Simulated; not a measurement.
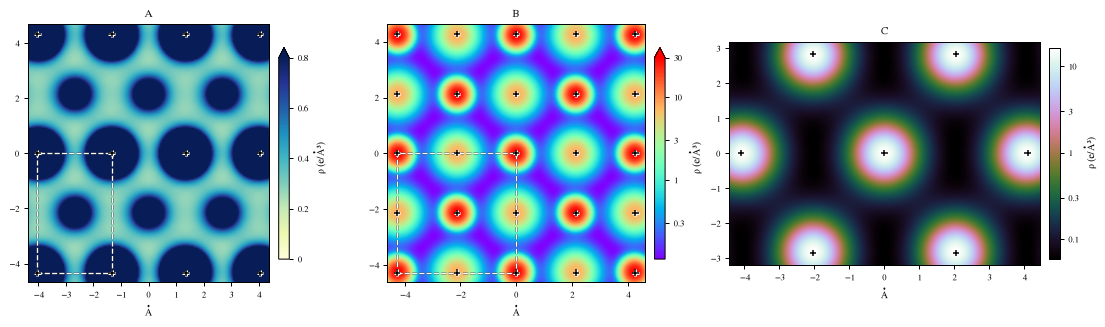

The valence charge density (pseudo) of 3 systems, each on a plane through atoms (crosses mark nuclei in the plane).

Method: DFT PBEsol, scalar-relativistic, plane waves, PAW.

System 1: Rh, the (100) plane of the conventional cell. Space group P6₃/mmc; a cell that goes back to a database of computed crystals (as listed there, or changed since), not necessarily the ambient phase; computed without spin polarisation.

System 2: Sn, the (101̄) plane of the conventional cell. Space group I4/mmm; a structure from a database of computed crystals, not necessarily the ambient phase; changed on purpose from its base cell (strain +0.080 along x and y, +0.040 along z, atoms carried along); computed pressure about −8 GPa in this cell.

```xyz
2
Lattice="4.0924 0.0000 0.0000 0.0000 4.0924 0.0000 0.0000 0.0000 3.9409" Properties=species:S:1:pos:R:3 pbc="T T T"
Sn    0.0000    0.0000    0.0000
Sn    2.0462    2.0462    1.9704
```

System 3: MgO, the (010) plane of the conventional cell. Space group Fm-3m; computed pressure about −6 GPa in this cell.

```
CELL_PARAMETERS angstrom
4.27030 0.00000 0.00000
0.00000 4.27030 0.00000
0.00000 0.00000 4.27030
ATOMIC_POSITIONS crystal
Mg 0.00000 0.00000 0.00000
Mg 0.50000 0.50000 0.00000
Mg 0.50000 0.00000 0.50000
Mg 0.00000 0.50000 0.50000
O 0.50000 0.00000 0.00000
O 0.00000 0.50000 0.00000
O 0.00000 0.00000 0.50000
O 0.50000 0.50000 0.50000
```

### Match each panel to its system.

Panel A is system 1, Rh: the plane holds Rh. Rh–Rh (2.69 Å): the density is about 0.38 e/Å³ at the midpoint. Panel B is system 3, MgO: the plane holds Mg and O. Mg–O (2.14 Å): the density is about 0.32 e/Å³ at the midpoint. Panel C is system 2, Sn: the plane holds Sn. Sn–Sn (3.50 Å): ρ at the midpoint is about 0.12 e/Å³.

Wall-clock times: PBEsol single point (2 runs), 1.1 to 13 s each; PBEsol cell relaxation (2 atoms), 11 s. They ran on one thread of various AMD EPYC and Arm Neoverse processors. Launch command of the longest: `dft run input.yaml --threads 1 --pin off --max-ram 2560MiB --backend cpu --events-out ev --progress --plain --runs-dir out`. This isn't a like-for-like benchmark. The hosts were shared, and the program was a development build.
